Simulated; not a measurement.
# Run report: LuHf5Si6O24 (charge −1), geometry relaxation (part 1 of 3)

The run: geometry relaxation of LuHf5Si6O24 (defect cell, 36 atoms in the cell, total charge −1). Method and program: DFT PBEsol, scalar-relativistic, plane waves, PAW, no spin polarisation.

The structure derives from a Materials Project entry. It belongs to a series of runs on one base structure; here: Lu_Hf, charge -1, atoms relaxed at the host's cell. Figures and captions count atoms from 1; the log counts them from 0 in places.

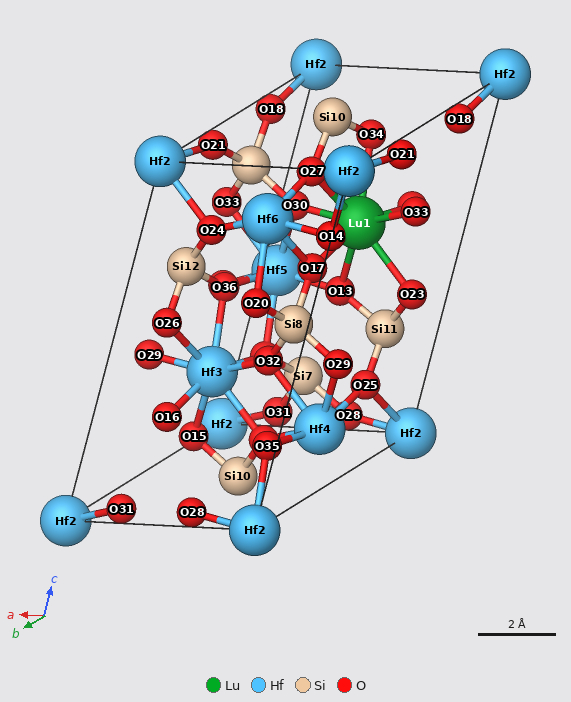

The structure as given in the input (ball-and-stick view of the cell of the calculation, seen at an oblique angle; atoms are numbered from 1 in the order of the input). An atom can appear more than once, as a periodic image.

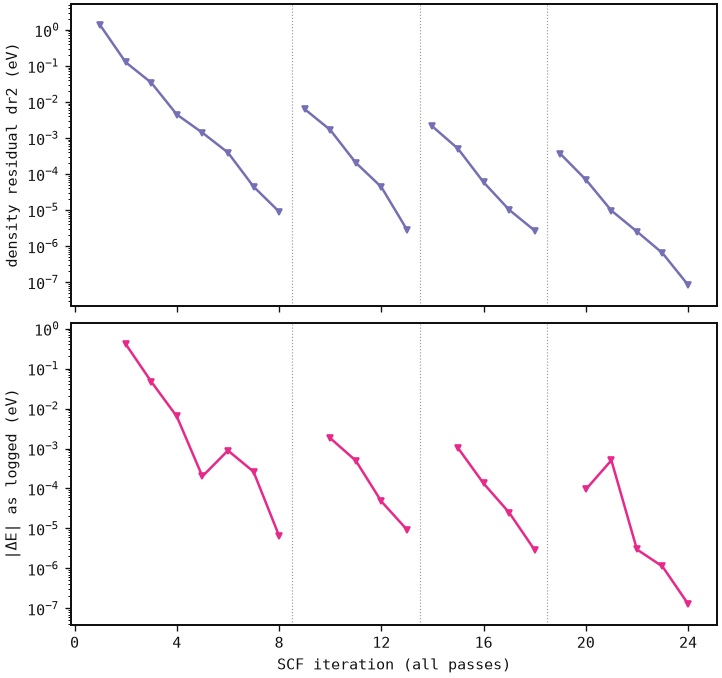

Convergence of the self-consistent field: density residual dr2 and size of the energy change against the SCF iteration. The dotted lines part the SCF passes of the relaxation: geometry steps, rejected trials and re-solves on a re-selected basis. The passes take 8, 5, 5 and 6 iterations.

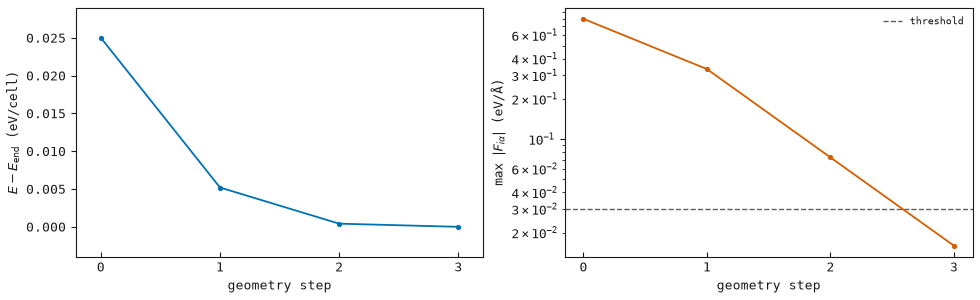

Progress of the relaxation, step by step (the first geometry is step 0 here and step 1 in the log). The largest moves, 0.013 Å, are those of Si8 and Si9. Largest moves by element: Si 0.013 Å, Hf 0.011 Å, O 0.008 Å. Lu stays in place. The cell doesn't change. Among the contacts that change: Hf5–O16 2.275 → 2.289 Å, Hf5–O30 2.234 → 2.221 Å, Lu1–O13 2.345 → 2.353 Å, Si8–O17 1.614 → 1.608 Å. Over 3 geometry steps the energy falls by 25.0 meV per cell of the calculation. The largest force component goes from 0.8 to 0.016 eV/Å. (Atoms are counted from 1 in the order of the input.)

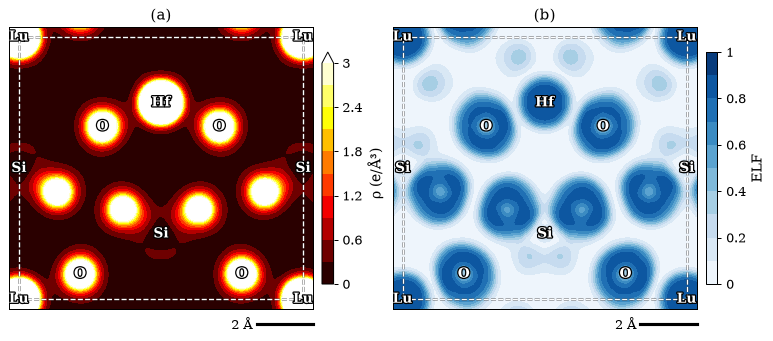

(a) valence electron density; (b) ELF on the (110) plane of the calculation cell. The section cuts through Lu, Hf, Si and O sites. Hf–O (2.25 Å): ρ is about 0.5 e/Å³ halfway; the ELF peaks at about 0.85 in the valence shell of O, 0.6 Å from its nucleus, and drops to about 0.15 between the two atoms. Lu–O (2.35 Å): the density is about 0.36 e/Å³ at the midpoint; the ELF peaks at about 0.85 in the valence shell of O, 0.6 Å from its nucleus, and drops to about 0.10 between the two atoms. Away from the nuclei the density in this plane falls to 0.03 e/Å³ at its lowest. The strong features right at Lu and Hf lie inside the PAW spheres (semicore, d or f shells) and say nothing about bonding. Core electrons are frozen (PAW), so the fields are smoothed inside the atomic spheres.

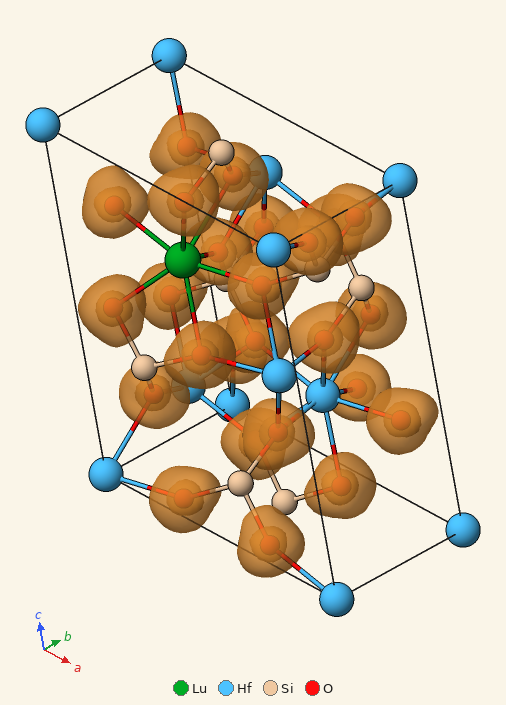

Isosurface of the electron localisation function at 0.75 (orange), seen slightly off an axis. Only the valence region is drawn (cores and ρ < 0.01 e/Å³ removed). Sticks mark near contacts. The outline is the calculation cell. Values along the shortest contacts: Si–O (1.61 Å): the ELF peaks at about 0.85 between the atoms (a shared but strongly polarised pair). Hf–O (2.09 Å): the ELF peaks at about 0.85 in the valence shell of O, 0.6 Å from its nucleus, and drops to about 0.15 between the two atoms.

The input that produced these results follows, with the program's output.

## Input file
```yaml
crystal:
  lattice:
    - [0.0, -6.5820233891, 0.0]
    - [-6.5820233891, 0.0, 0.0]
    - [3.2910116945, 3.2910116945, -8.9492009149]
  atoms:
    - { symbol: Lu, position: [0.3333333333, 0.3333333333, 0.6666666667] }
    - { symbol: Hf, position: [0.9998134151, 0.9998134151, -0.0003731698] }
    - { symbol: Hf, position: [0.6668532516, 0.6668532516, 0.3337065031] }
    - { symbol: Hf, position: [0.0833333333, 0.5833333333, 0.1666666667] }
    - { symbol: Hf, position: [0.7502427694, 0.2502427694, 0.5004855387] }
    - { symbol: Hf, position: [0.4164238973, 0.9164238973, 0.8328477946] }
    - { symbol: Si, position: [0.5833333333, 0.0833333333, 0.1666666667] }
    - { symbol: Si, position: [0.249461201, 0.749461201, 0.4989224019] }
    - { symbol: Si, position: [0.9172054657, 0.4172054657, 0.8344109314] }
    - { symbol: Si, position: [0.5011297762, 0.5011297762, 0.0022595524] }
    - { symbol: Si, position: [0.1655368905, 0.1655368905, 0.3310737809] }
    - { symbol: Si, position: [0.8333333333, 0.8333333333, 0.6666666667] }
    - { symbol: O, position: [0.4133343173, 0.2226702103, 0.4453404207] }
    - { symbol: O, position: [0.0784924769, 0.894084161, 0.7881683221] }
    - { symbol: O, position: [0.7468350159, 0.5614330842, 0.1228661684] }
    - { symbol: O, position: [0.6431782292, 0.9569485017, 0.2863564584] }
    - { symbol: O, position: [0.3106327709, 0.6305148433, 0.6212655417] }
    - { symbol: O, position: [0.9776949432, 0.2928811895, 0.9553898864] }
    - { symbol: O, position: [0.6431782292, 0.3294079567, 0.2863564584] }
    - { symbol: O, position: [0.3106327709, 0.9907506984, 0.6212655417] }
    - { symbol: O, position: [0.9776949432, 0.6625086969, 0.9553898864] }
    - { symbol: O, position: [0.3760311525, 0.5614330842, 0.1228661684] }
    - { symbol: O, position: [0.0320061034, 0.2226702103, 0.4453404207] }
    - { symbol: O, position: [0.7096758452, 0.894084161, 0.7881683221] }
    - { symbol: O, position: [0.1052335825, 0.2906355141, 0.2104671649] }
    - { symbol: O, position: [0.7725825056, 0.9569908215, 0.5451650113] }
    - { symbol: O, position: [0.4439964563, 0.6346605632, 0.8879929126] }
    - { symbol: O, position: [0.3372587099, 0.0234884375, 0.0469768749] }
    - { symbol: O, position: [0.0041579698, 0.6889717235, 0.3779434469] }
    - { symbol: O, position: [0.6759159683, 0.3560338958, 0.7120677916] }
    - { symbol: O, position: [0.709718165, 0.0234884375, 0.0469768749] }
    - { symbol: O, position: [0.3737854771, 0.6889717235, 0.3779434469] }
    - { symbol: O, position: [0.0361518233, 0.3560338958, 0.7120677916] }
    - { symbol: O, position: [0.4439964563, 0.2533323494, 0.8879929126] }
    - { symbol: O, position: [0.1052335825, 0.9198316508, 0.2104671649] }
    - { symbol: O, position: [0.7725825056, 0.5881741898, 0.5451650113] }
  host:
    lattice:
      - [-3.2910116945, 3.2910116945, 2.9830669716]
      - [3.2910116945, -3.2910116945, 2.9830669716]
      - [3.2910116945, 3.2910116945, -2.9830669716]
    atoms:
      - { symbol: Hf, position: [0.0, 0.0, 0.0] }
      - { symbol: Hf, position: [0.75, 0.25, 0.5] }
      - { symbol: Si, position: [0.25, 0.75, 0.5] }
      - { symbol: Si, position: [0.5, 0.5, 0.0] }
      - { symbol: O, position: [0.133333403, 0.3181250468, 0.8152083562] }
      - { symbol: O, position: [0.0681250468, 0.7529166906, 0.6847916438] }
      - { symbol: O, position: [0.0681250468, 0.383333403, 0.3152083562] }
      - { symbol: O, position: [0.5029166906, 0.3181250468, 0.1847916438] }
      - { symbol: O, position: [0.6818749532, 0.4970833094, 0.8152083562] }
      - { symbol: O, position: [0.616666597, 0.9318749532, 0.6847916438] }
      - { symbol: O, position: [0.2470833094, 0.9318749532, 0.3152083562] }
      - { symbol: O, position: [0.6818749532, 0.866666597, 0.1847916438] }
total_charge: -1
basis:
  ecutwfc: 420
  xc_grid: 2
kpoints:
  mp_grid: { grid: [2, 2, 2], shift: [0.0, 0.0, 0.0] }
hamiltonian:
  xc: pbesol
scf:
  occupations: { method: gaussian, width: 0.02 }
output:
  forces: true
  stress: false
  eigenvalues: true
  charged_corrections:
    defect_position: [0.33333333, 0.33333333, 0.66666667]
    epsilon: [[12.0171, 0.0, 0.0], [0.0, 12.0171, 0.0], [0.0, 0.0, 11.9651]]
  write_density: true
  write_potential: true
  elf: true
  volumetric_format: npy
relax:
  adjacent_minimum: "off"
  f_tol: 0.03
  max_steps: 40
```

Launched with:
```bash
dft run input.yaml --threads 8 --pin off --max-ram 16384MiB --backend cpu --events-out ev --progress --plain --runs-dir out
```

## Log
```
Engine: dft, aarch64-unknown-linux-gnu
Pseudopotentials: kind: paw
Pseudopotential: Lu, paw, valence charge 25, recommended cutoff 420 eV (normal), Lu.paw
Pseudopotential: Hf, paw, valence charge 26, recommended cutoff 420 eV (normal), Hf.paw
Pseudopotential: Si, paw, valence charge 4, recommended cutoff 420 eV (normal), Si.paw
Pseudopotential: O, paw, valence charge 6, recommended cutoff 420 eV (normal), O.paw
Functional definition: PBEsol
  exchange = pbesol_x
  correlation = pbesol_c
Crystal: 36 atoms, lattice volume = 387.707 Å³
Basis set: ecut = 420 eV, 7565 PW (Γ), exchange–correlation on 90×90×144 points (8 copies of the dense FFT grid, shifted against one another)
Bands: 198, of which v1, the nominal top of the filled ones, is band 162 counted from 1 (161 counted from 0)
Symmetry: 8 space group operations
Space group: I-4m2 (ITA 119), of the structure as read, at distance tolerance 7.3e-5 Å
k-points: 4 of 8
Non-local potential: Lu, projectors of the file, l = 0: 3, l = 1: 2, l = 2: 2, l = 3: 3
Non-local potential: Hf, projectors of the file, l = 0: 3, l = 1: 2, l = 2: 2, l = 3: 3
Non-local potential: Si, projectors of the file, l = 0: 2, l = 1: 2, l = 2: 2
Non-local potential: O, projectors of the file, l = 0: 2, l = 1: 2, l = 2: 1
PAW form: soft (Blöchl's): semilocal exchange-correlation on the pseudo side does not see the compensation charge
PAW frozen core: Lu, regenerated for the run's functional, and the local potential with it (the file was generated under x = pbe(κ = 0.804, μ = 0.2195149727645171), c = pbe(β = 0.06672455060314922))
PAW frozen core: Hf, regenerated for the run's functional, and the local potential with it (the file was generated under x = pbe(κ = 0.804, μ = 0.2195149727645171), c = pbe(β = 0.06672455060314922))
PAW frozen core: Si, regenerated for the run's functional, and the local potential with it (the file was generated under x = pbe(κ = 0.804, μ = 0.2195149727645171), c = pbe(β = 0.06672455060314922))
PAW frozen core: O, regenerated for the run's functional, and the local potential with it (the file was generated under x = pbe(κ = 0.804, μ = 0.2195149727645171), c = pbe(β = 0.06672455060314922))
PAW one-centre angular grid: Lu, 590 points (default); XC on 64 Gauss nodes
PAW one-centre angular grid: Hf, 590 points (default); XC on 64 Gauss nodes
PAW one-centre angular grid: Si, 110 points (default); XC on 64 Gauss nodes
PAW one-centre angular grid: O, 110 points (default); XC on 64 Gauss nodes
Initial density: superposition of atomic densities (neutral atoms scaled as one to the charged cell's electrons: chi_scale 0, normalization atom), corrected by the library's trained network
Initial wavefunctions: pseudopotential atomic-orbital guess
Functional: x = pbesol(κ = 0.804, μ = 0.12345679012345678), c = pbesol(β = 0.046)
SCF iter   1: F=—  HF=-109834.054460 eV  |F-HF|=—  |Δ(HF+E_count)|=         —  Δρ=2.09e-2  dr2=1.35e0  ethr=1.77e-3  ⟨swp⟩=7.0  Hψ=4046  notcnv=0  defer=13
preconditioner: auto → Resta (q_TF=auto, 2.648 Å⁻¹)  ε∞=4.8  [insulator: Δε(μ)=4.606 eV  Ē_g=17.022 eV  σ=0.020 eV  W_gap=1.00  n_scr=118 (ndim 8)  ℏωp=33.3 eV  f_vac=0.046  D(μ)=0.00/eV (n_scr^D=0)  ε∞_Penn≈4.8]
SCF iter   2: F=—  HF=-109833.645078 eV  |F-HF|=—  |Δ(HF+E_count)|=   4.09e-1  Δρ=4.92e-3  dr2=1.26e-1  ethr=4.17e-4  ⟨swp⟩=2.5  Hψ=1563  notcnv=0  defer=123
SCF iter   3: F=—  HF=-109833.598117 eV  |F-HF|=—  |Δ(HF+E_count)|=   4.70e-2  Δρ=2.70e-3  dr2=3.42e-2  ethr=3.90e-5  ⟨swp⟩=4.0  Hψ=1367  notcnv=0  defer=123
SCF iter   4: F=—  HF=-109833.591777 eV  |F-HF|=—  |Δ(HF+E_count)|=   6.34e-3  Δρ=1.22e-3  dr2=4.47e-3  ethr=1.06e-5  ⟨swp⟩=3.2  Hψ=2103  notcnv=0  defer=120
SCF iter   5: F=—  HF=-109833.591576 eV  |F-HF|=—  |Δ(HF+E_count)|=   2.01e-4  Δρ=6.85e-4  dr2=1.40e-3  ethr=1.38e-6  ⟨swp⟩=3.0  Hψ=1683  notcnv=0  defer=120
SCF iter   6: F=—  HF=-109833.592467 eV  |F-HF|=—  |Δ(HF+E_count)|=   8.91e-4  Δρ=3.20e-4  dr2=3.94e-4  ethr=4.32e-7  ⟨swp⟩=3.0  Hψ=1316  notcnv=0  defer=120
SCF iter   7: F=—  HF=-109833.592203 eV  |F-HF|=—  |Δ(HF+E_count)|=   2.64e-4  Δρ=8.06e-5  dr2=4.49e-5  ethr=1.21e-7  ⟨swp⟩=2.5  Hψ=1387  notcnv=0  defer=120
SCF iter   8: F=-109833.592213 eV  HF=-109833.592210 eV  |F-HF|=3.08e-6  |Δ(HF+E_count)|=   6.58e-6  Δρ=3.94e-5  dr2=9.05e-6  ethr=6.94e-9  ⟨swp⟩=21.8  Hψ=10671  notcnv=0
SCF 1 converged in 8 iterations: F = -109833.592213 eV  dr2 = 9.05e-6
  greatest PAW one-centre occupation: 0.999 electrons in one spin orbital (limit 2), on the Hf atom at site 4 (counted from 0), in its partial waves of l = 3
relax step   1: F+E_penalty+E_count = -109833.59221264 eV  Δ(F+E_penalty+E_count) = +0.000e0 eV  max|allowed force component| = 7.958e-1 eV/Å  Δτ_max = 0.0000 Å  (8 SCF iters, dr2 threshold 2.25e-5 eV, accepted)
Initial density: handed on by an earlier stage of this run
Initial wavefunctions: those handed on with the density
iter 1 solved again at ethr=2.01e-6 eV; its pass at ethr=3.10e-3 eV (dr2=6.51e-3 eV) is discarded
SCF iter   1: F=—  HF=-109833.614405 eV  |F-HF|=—  |Δ(HF+E_count)|=         —  Δρ=1.52e-3  dr2=6.33e-3  ethr=2.01e-6  ⟨swp⟩=2.5  Hψ=2467  notcnv=0  defer=120
preconditioner: auto → Resta (q_TF=auto, 2.648 Å⁻¹)  ε∞=4.7  [insulator: Δε(μ)=5.060 eV  Ē_g=17.231 eV  σ=0.020 eV  W_gap=1.00  n_scr=118 (ndim 8)  ℏωp=33.3 eV  f_vac=0.037  D(μ)=0.00/eV (n_scr^D=0)  ε∞_Penn≈4.7]
SCF iter   2: F=—  HF=-109833.612585 eV  |F-HF|=—  |Δ(HF+E_count)|=   1.82e-3  Δρ=7.43e-4  dr2=1.68e-3  ethr=1.95e-6  ⟨swp⟩=2.0  Hψ=1284  notcnv=0  defer=120
SCF iter   3: F=—  HF=-109833.612087 eV  |F-HF|=—  |Δ(HF+E_count)|=   4.98e-4  Δρ=2.46e-4  dr2=2.06e-4  ethr=5.18e-7  ⟨swp⟩=2.0  Hψ=1297  notcnv=0  defer=120
SCF iter   4: F=—  HF=-109833.612039 eV  |F-HF|=—  |Δ(HF+E_count)|=   4.77e-5  Δρ=9.16e-5  dr2=4.38e-5  ethr=6.35e-8  ⟨swp⟩=2.0  Hψ=1248  notcnv=0  defer=120
SCF iter   5: F=-109833.612029 eV  HF=-109833.612030 eV  |F-HF|=1.08e-6  |Δ(HF+E_count)|=   9.40e-6  Δρ=2.63e-5  dr2=2.88e-6  ethr=1.22e-8  ⟨swp⟩=21.5  Hψ=10256  notcnv=0
SCF 2 converged in 5 iterations: F = -109833.612029 eV  dr2 = 2.88e-6
relax step   2: F+E_penalty+E_count = -109833.61202862 eV  Δ(F+E_penalty+E_count) = -1.982e-2 eV  max|allowed force component| = 3.346e-1 eV/Å  Δτ_max = 0.0117 Å  (5 SCF iters, dr2 threshold 3.96e-5 eV, accepted)
```

Cost: the PBEsol relaxation behind this (36 atoms in its input) took 22 s of wall time on 8 threads of Arm Neoverse V1, with a peak memory of 1.7 GiB. The machine was shared, so the time is rough. The program was a development build.
